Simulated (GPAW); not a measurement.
# Zr (Zirconium) (P6_3/mmc) in GPAW: further runs

The runs below take Zr (Zirconium) through band structure, with PBE, LDA.

Everything below comes from runs of GPAW 26.7.0. Logs are shortened: lines on timing, memory, paths and dates and some standing lists are left out, and cuts for length are marked. The log counts tension as positive stress, the text compression.

**1. The crystal as given**

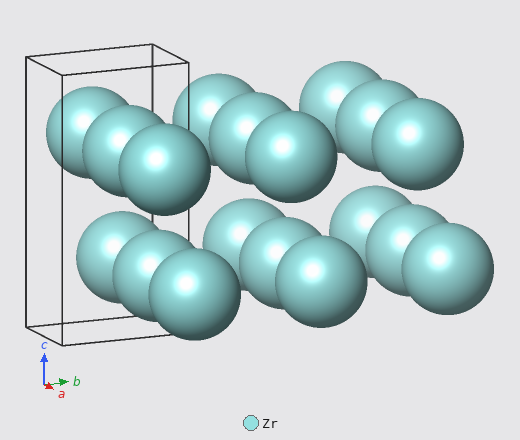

The structure, seen slightly off an axis (zirconium light teal).

**2. Band structure, PBE, spin-orbit coupling, no magnetisation**

The input, run.py:

```python
import numpy as np
from ase.dft.bandgap import bandgap
from ase.io import read, write
from ase.units import GPa
from gpaw import GPAW, PW
from gpaw.spinorbit import soc_eigenstates

atoms = read('Zr.xyz')

calc = GPAW(mode=PW(600),
            xc='PBE',
            kpts={'size': (7, 7, 4), 'gamma': True},
            occupations={'name': 'fermi-dirac', 'width': 0.05},
            nbands=24,
            convergence={'density': 1e-05, 'energy': 1e-05},
            maxiter=150,
            txt='gpaw.txt')
atoms.calc = calc
energy = atoms.get_potential_energy()
forces = atoms.get_forces()
stress = atoms.get_stress()
calc.write('gs.gpw')
write('result.traj', atoms)
print(f'Energy: {energy:.6f} eV')
print('Forces (eV/A):')
print(forces.round(4))
print('Stress (GPa):', (stress / GPa).round(3))
print('Fermi level:', round(calc.get_fermi_level(), 4), 'eV')
print(f'Gap: {bandgap(calc)[0]:.4f} eV, direct: {bandgap(calc, direct=True)[0]:.4f} eV')

path = atoms.cell.bandpath('GMKGALHA,LM,KH', npoints=80, eps=1e-4)
bs_calc = calc.fixed_density(kpts=path, symmetry='off', nbands=36,
                             convergence={'bands': 'CBM+6.0', 'eigenstates': 1e-6}, txt='bands.txt')
bs = bs_calc.band_structure()
bs.write('bs.json')
print(f'Gap on the path: {bandgap(bs_calc)[0]:.4f} eV')

soc = soc_eigenstates(bs_calc, theta=90, phi=0)
np.savetxt('soc_bands.dat', soc.eigenvalues(), fmt='%.4f')
mesh = soc_eigenstates('gs.gpw', theta=90, phi=0)
np.savetxt('soc_mesh.dat', mesh.eigenvalues(), fmt='%.4f')
print('Fermi level with spin-orbit coupling:', round(mesh.fermi_level, 4), 'eV')
```

The input, Zr.xyz:

```xyz
2
Lattice="3.2320000000 0.0000000000 0.0000000000 -1.6160000000 2.7989941050 0.0000000000 0.0000000000 0.0000000000 5.1470000000" Properties=species:S:1:pos:R:3 pbc="T T T"
Zr     1.6160000002      0.9329980349      3.8602500000
Zr    -0.0000000002      1.8659960701      1.2867500000
```

Potentials or basis: GPAW PAW data sets (gpaw-data 1.2.1), pw.

Launch:

```sh
$ OMP_NUM_THREADS=1 python run.py
```

gpaw.txt:

```text
__  _  _
 | _ |_)|_||  |
 |__||  | ||/\| - 26.7.0

Input parameters:
  mode=PW(ecut=600.0),
  convergence={'density': 1e-05, 'energy': 1e-05},
  kpts=MonkhorstPack(size=(7, 7, 4), gamma=True),
  maxiter=150,
  nbands=24,
  occupations=Occupations(name='fermi-dirac', width=0.05),
  xc=XC(name='PBE')

Diagonalizing LCAO Hamiltonian
Converting LCAO to pw mode

           Zr

        Zr

Atoms  # Å, Bohr magnetons
|   | symbol |         x |        y |        z |    initial magnetic moments |
|---|--------|-----------|----------|----------|-----------------------------|
| 0 |     Zr |  1.616000 | 0.932998 | 3.860250 | ( 0.0000,  0.0000,  0.0000) |
| 1 |     Zr | -0.000000 | 1.865996 | 1.286750 | ( 0.0000,  0.0000,  0.0000) |

Unit cell  # Å
| periodic |         x |        y |        z |  lengths |     angles |
|----------|-----------|----------|----------|----------|------------|
|      yes |  3.232000 | 0.000000 | 0.000000 | 3.232000 |  90.000000 |
|      yes | -1.616000 | 2.798994 | 0.000000 | 3.232000 |  90.000000 |
|      yes |  0.000000 | 0.000000 | 5.147000 | 5.147000 | 120.000000 |

Number of symmetries: 12
Symmetry operations  # r_c * U_cc + t_c -> r_c
|    | kind |            matrix            |
|----|------|------------------------------|
|  0 |  σ   |  1, 1, 0,  0,-1, 0,  0, 0, 1 |
|  1 |  S6  |  1, 1, 0, -1, 0, 0,  0, 0,-1 |
|  2 |  E   |  1, 0, 0,  0, 1, 0,  0, 0, 1 |
|  3 |  C2  |  1, 0, 0, -1,-1, 0,  0, 0,-1 |
|  4 |  C2  |  0, 1, 0,  1, 0, 0,  0, 0,-1 |
|  5 |  C3  |  0, 1, 0, -1,-1, 0,  0, 0, 1 |
|  6 |  S6  |  0,-1, 0,  1, 1, 0,  0, 0,-1 |
|  7 |  σ   |  0,-1, 0, -1, 0, 0,  0, 0, 1 |
|  8 |  σ   | -1, 0, 0,  1, 1, 0,  0, 0, 1 |
|  9 |  i   | -1, 0, 0,  0,-1, 0,  0, 0,-1 |
| 10 |  C3  | -1,-1, 0,  1, 0, 0,  0, 0, 1 |
| 11 |  C2  | -1,-1, 0,  0, 1, 0,  0, 0,-1 |

BZ-sampling:
  Number of BZ points: 196
  Number of IBZ points: 28

  Monkhorst-Pack size: [7, 7, 4]
  Monkhorst-Pack shift: [0.0, 0.0, 0.125]

K-points  # in reciprocal-cell coordinates
|     |                                coordinates |     weight |
|-----|--------------------------------------------|------------|
|   0 | (  0.00000000,   0.00000000,   0.00000000) | 0.00510204 |
|   1 | (  0.00000000,   0.00000000,   0.25000000) | 0.01020408 |
|   2 | (  0.00000000,   0.00000000,   0.50000000) | 0.00510204 |
|   3 | (  0.14285714,   0.00000000,  -0.25000000) | 0.03061224 |
|   4 | (  0.14285714,   0.00000000,   0.00000000) | 0.03061224 |
|   5 | (  0.14285714,   0.00000000,   0.25000000) | 0.03061224 |
|   6 | (  0.14285714,   0.00000000,   0.50000000) | 0.03061224 |
|   7 | (  0.28571429,  -0.14285714,   0.00000000) | 0.03061224 |
|   8 | (  0.28571429,  -0.14285714,   0.25000000) | 0.06122449 |
|   9 | (  0.28571429,  -0.14285714,   0.50000000) | 0.03061224 |
| ... |                                            |            |
|  27 | (  0.42857143,   0.42857143,   0.50000000) | 0.03061224 |

Plane wave coefficients: 1575
Cutoff: 600.0 eV

Spin-components: 1 (collinear spins)
Bands:           24
Projectors:      12
Spin-degeneracy: 2
Datatype:        complex128

Parallelization:
  kpt:    1
  domain: 1
  band:   1

Density:
  Valence electrons: 24.0
  Components: 1
  Grid points: [20 20 30]
  Charge: 0.0  # |e|

Potential:
  Grid points: [20 20 30]

species:
  Zr:
    name:    Zirconium
    Z:       40.0
    valence: 12
    core:    28
    charge:  0.0  # [|e|]
    compensation charges:
      type: gauss
      rc: 0.40  # [Å]
      lmax: 2
    cutoffs:
      filter: 2.39  # [Å]
      core: 1.59  # [Å]
    projectors
    | kind |    occ | energy [eV] | rcut [Å] |
    |------|--------|-------------|----------|
    |   4s |  2.000 |     -54.478 |    1.323 |
    |   5s |  2.000 |      -4.438 |    1.323 |
    |   4p |  6.000 |     -32.467 |    1.334 |
    |   5p |  0.000 |      -1.470 |    1.334 |
    |   4d |  2.000 |      -3.600 |    1.244 |
    |    d |        |      23.611 |    1.244 |

    Using partial waves for Zr as LCAO basis

Reference energy: -195787.142470  # eV

eigensolver:
  PPCG
  Converge bands: occupied
  niter=2

density mixing:
  MSR1-Mixer
  Pratt-step length: 0.05
  Maximum mixing coefficient: 0.75
  Old densities: 10
  SVD Regularization: 0.005
  Good broyden scale: 1.0
  Trust region scale: 1.0
  Backstep threshold: 4.0
  History deletion threshold: 6.0
  Fourier metric: weight=20.0, sigma=0.015

occupation numbers:
  Fermi-Dirac:
    width: 0.0500  # eV

poisson solver:
  ecut: 4800.0  # eV

xc functional:
  name: PBE with 2 nearest neighbor stencil

convergence criteria:
- Maximum integral of absolute [dens]ity change: 1e-05 electrons / valence electron
- Maximum [total energy] change in last 3 cyles: 1e-05 eV / valence electron
- Maximum integral of absolute [eigenst]ate change: 4e-08 eV^2 / valence electron
maximum number of iterations: 150

SCF iterations
|iter     | |      energy | eigst |  dens |
|---------|-|-------------|-------|-------|
|iter:   1| |  -15.082880 | +0.22 |       |
|iter:   2| |  -15.040567 | -1.58 | -1.29 |
|iter:   3| |  -14.810698 | -1.45 | -1.33 |
|iter:   4| |  -14.811826 | -2.60 | -1.91 |
|iter:   5| |  -14.813134 | -3.99 | -2.37 |
|iter:   6| |  -14.813148 | -5.34 | -3.54 |
|iter:   7| |  -14.813151c| -6.84 | -4.13 |
|iter:   8| |  -14.813151c| -7.51c| -4.87 |
|iter:   9| |  -14.813151c| -8.12c| -5.81c|

Converged in 9 steps
Energy contributions relative to reference atoms: (reference = -195787.142470)

Energy contributions:
  Kinetic:           6.393777
  Coulomb:          -7.519202
  Zero:              0.700568
  External:          0.000000
  Xc:              -14.377606
  Entropy:          -0.021373
  Spinorbit:         0.000000
  ----------------------------
  Free energy:     -14.823837
  Extrapolated:    -14.813151

dipole moment: (0.000000, 0.000001, 0.000001)  # |e|*Ang

Fermi level: 9.472
Eigenvalues  # (at kpt = [0.000, 0.000, 0.000])
| band index |      eig [eV] | occ [0-2] |
|------------|---------------|-----------|
|          0 |       -39.415 |     2.000 |
|        ... |               |           |
|          2 |       -17.957 |     2.000 |
|          3 |       -17.088 |     2.000 |
|          4 |       -17.088 |     2.000 |
|          5 |       -16.952 |     2.000 |
|          6 |       -16.947 |     2.000 |
|          7 |       -16.947 |     2.000 |
[... 8 lines left out ...]
|         16 |        11.540 |     0.000 |
|         17 |        11.540 |     0.000 |
|        ... |               |           |
|         23 |        26.245 |     0.000 |

No gap
No difference between direct/indirect transitions

Forces  # eV/Ang
|        x |        y |        z |
|----------|----------|----------|
|  0.00000 | -0.00000 | -0.00000 |  # Zr   0
| -0.00000 |  0.00000 |  0.00000 |  # Zr   1

Stress tensor  # eV/Ang^3
|         x |         y |         z |
|-----------|-----------|-----------|
| -0.001666 |  0.000000 |  0.000000 |
|  0.000000 | -0.001666 |  0.000000 |
|  0.000000 |  0.000000 | -0.000767 |

# Writing to gs.gpw (mode='')
```

Wall time 43 s (1 thread of Arm Neoverse V2, shared host); peak memory 0.3 GiB.

What came out:

| Quantity | Value |
| --- | --- |
| Free energy | -14.8238 eV |
| Pressure | 0.2 GPa |
| Band gap along the path | none (metal or under the smearing width) |

Levels at the corners of the path, in eV from the Fermi level:
```
point  band 20  band 21  band 22  band 23  band 24  band 25  band 26  band 27  band 28  band 29
    Γ    -3.09     0.75     0.75     0.85     0.85     0.94     0.94     1.10     1.10     1.43
    M    -2.57    -2.20    -2.20    -0.28    -0.28     0.47     0.47     0.72     0.72     1.40
    K    -1.46    -1.38    -1.38    -1.21    -1.21     0.18     0.18     0.22     0.22     1.74
    Γ    -3.09     0.75     0.75     0.85     0.85     0.94     0.94     1.10     1.10     1.43
    A    -4.01    -0.02    -0.02    -0.02    -0.02     0.66     0.66     0.66     0.66     0.74
    L    -2.92    -1.11    -1.11    -1.11    -1.11     1.55     1.55     1.55     1.55     2.14
    H    -1.49    -1.38    -1.38    -1.31    -1.31    -0.13    -0.13    -0.06    -0.06     1.93
    A    -4.01    -0.02    -0.02    -0.02    -0.02     0.66     0.66     0.66     0.66     0.74
    L    -2.92    -1.11    -1.11    -1.11    -1.11     1.55     1.55     1.55     1.55     2.14
    M    -2.57    -2.20    -2.20    -0.28    -0.28     0.47     0.47     0.72     0.72     1.40
    K    -1.46    -1.38    -1.38    -1.21    -1.21     0.18     0.18     0.22     0.22     1.74
    H    -1.49    -1.38    -1.38    -1.31    -1.31    -0.13    -0.13    -0.06    -0.06     1.93
```

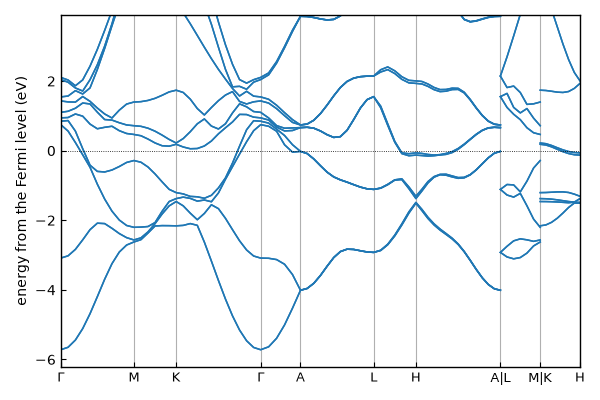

Bands along the path. Deeper bands lie below the picture.

Caveat: spin-orbit coupling was added after a scalar SCF, so levels and gaps hold it while energy, forces, pressure and moments don't; this program's spin-orbit splittings come out too wide for heavy elements.

**3. Band structure, LDA**

The input, run.py:

```python
from ase.dft.bandgap import bandgap
from ase.io import read, write
from ase.units import GPa
from gpaw import GPAW, PW

atoms = read('POSCAR')

calc = GPAW(mode=PW(600),
            xc='LDA',
            kpts={'size': (9, 9, 5), 'gamma': True},
            occupations={'name': 'fermi-dirac', 'width': 0.05},
            nbands=24,
            convergence={'density': 1e-05, 'energy': 1e-05},
            maxiter=150,
            txt='gpaw.txt')
atoms.calc = calc
energy = atoms.get_potential_energy()
forces = atoms.get_forces()
stress = atoms.get_stress()
calc.write('gs.gpw')
write('result.traj', atoms)
print(f'Energy: {energy:.6f} eV')
print('Forces (eV/A):')
print(forces.round(4))
print('Stress (GPa):', (stress / GPa).round(3))
print('Fermi level:', round(calc.get_fermi_level(), 4), 'eV')
print(f'Gap: {bandgap(calc)[0]:.4f} eV, direct: {bandgap(calc, direct=True)[0]:.4f} eV')

path = atoms.cell.bandpath('GMKGALHA,LM,KH', npoints=60, eps=1e-4)
bs_calc = calc.fixed_density(kpts=path, symmetry='off', nbands=36,
                             convergence={'bands': 'CBM+6.0', 'eigenstates': 1e-6}, txt='bands.txt')
bs = bs_calc.band_structure()
bs.write('bs.json')
print(f'Gap on the path: {bandgap(bs_calc)[0]:.4f} eV')
```

The input, POSCAR:

```
Zr
1.0
    3.2320000000      0.0000000000      0.0000000000
   -1.6160000000      2.7989941050      0.0000000000
    0.0000000000      0.0000000000      5.1470000000
Zr
2
Direct
    0.6666666667      0.3333333333      0.7500000000
    0.3333333333      0.6666666667      0.2500000000
```

Potentials or basis: the program's PAW data sets (release 1.2.1) made for this functional, pw.

Launch:

```sh
$ OMP_NUM_THREADS=1 python run.py
```

Run time: 42 s. Hardware: 1 thread of Arm Neoverse V2, shared host; peak memory 0.27 GiB.

The run converged. Its results:

```
Free energy             : -16.3556 eV
Pressure                : -6.5 GPa
Band gap along the path : none (metal or under the smearing width)
```

Stress tensor (GPa, compression positive):
```
-6.72  0.00  0.00
 0.00 -6.72  0.00
 0.00  0.00 -5.93
```

Levels at the corners of the path, in eV from the Fermi level:
```
point  band 10  band 11  band 12  band 13  band 14  band 15
    Γ    -3.04     0.82     0.82     0.98     1.23     1.51
    M    -2.52    -2.14    -0.18     0.48     0.76     1.43
    K    -1.35    -1.35    -1.12     0.24     0.24     1.77
    Γ    -3.04     0.82     0.82     0.98     1.23     1.51
    A    -3.95     0.04     0.04     0.72     0.72     0.72
    L    -2.88    -1.07    -1.07     1.66     1.66     2.16
    H    -1.47    -1.27    -1.27    -0.02    -0.02     1.99
    A    -3.95     0.04     0.04     0.72     0.72     0.72
    L    -2.88    -1.07    -1.07     1.66     1.66     2.16
    M    -2.52    -2.14    -0.18     0.48     0.76     1.43
    K    -1.35    -1.35    -1.12     0.24     0.24     1.77
    H    -1.47    -1.27    -1.27    -0.02    -0.02     1.99
```

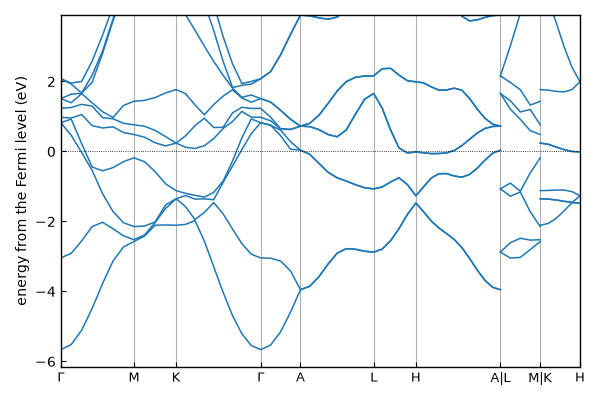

Bands along the path. Deeper bands lie below the picture.
